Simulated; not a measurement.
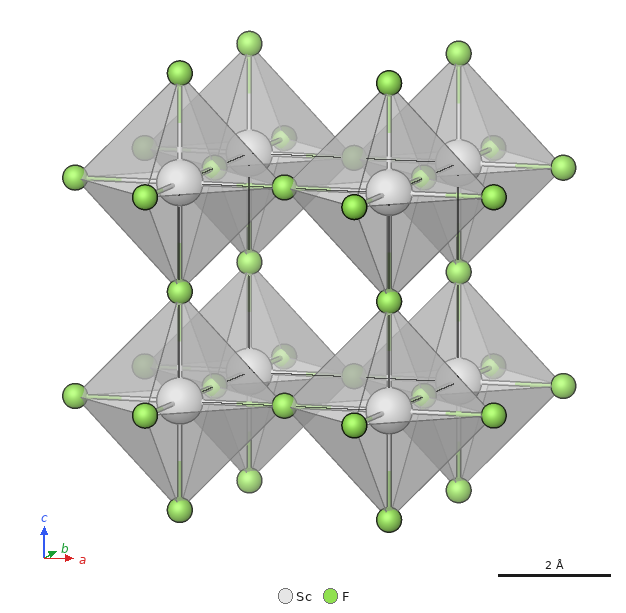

We look at a polyhedral model of the crystal slightly off an axis. The outline marks the conventional unit cell. Some neighbours outside the box are added. Cell: a = 3.97 Å, b = 3.97 Å, c = 3.97 Å, α = 90.00°, β = 90.00°, γ = 90.00°.

Provenance: a measured structure from the Crystallography Open Database. Earlier steps of the study, as a rule a relaxation of our own, may have changed the cell and positions, so they can lie some per cent off the listed ones. An electronic-structure calculation with the program was run on it.

Explain the picture.

Answer. Chemical formula ScF3. It is primitive cubic, space group Pm-3m (No. 221). Its structure type: ReO₃ type. Content of the cell: 1 Sc, 3 F (Z = 1). The polyhedra are ScF6 octahedra; they share corners. The coordination shell of Sc holds six F in an octahedral arrangement at about 2.0 Å. F bonds to two Sc in a linear arrangement at about 2.0 Å.

Setup: DFT LDA, scalar-relativistic, plane waves, PAW; an energy cutoff of 420 eV, the zone sampled with 6×6×6 points, Gaussian smearing of 0.02 eV, no spin polarisation.

Metal or not?

Answer. An insulator at this level, with a gap of 6.36 eV, indirect.

List the Bader charges.

Answer. Sc +2.19 e; F -0.73 e.

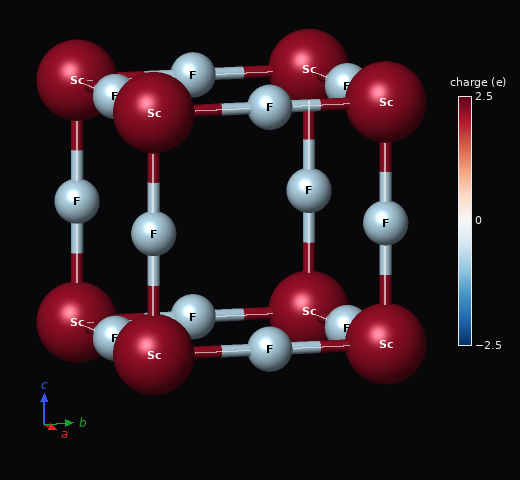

The atoms coloured by those charges. The run's cell of 4 atoms is drawn.

Is the structure in equilibrium?

Answer. Yes. All forces vanish to within 0.01 eV/Å. The pressure is 0.0 GPa, close to zero.

A run of the LDA single point behind this (4 atoms in its input) took 18 s of wall time on one thread of Intel Xeon 6975P-C (Granite Rapids), with a peak memory of 0.36 GiB. Command: `dft run input.yaml --threads 1 --pin off --max-ram 2560MiB --backend cpu --events-out ev --progress --plain --runs-dir out`. The host was shared, and the program was a development build.
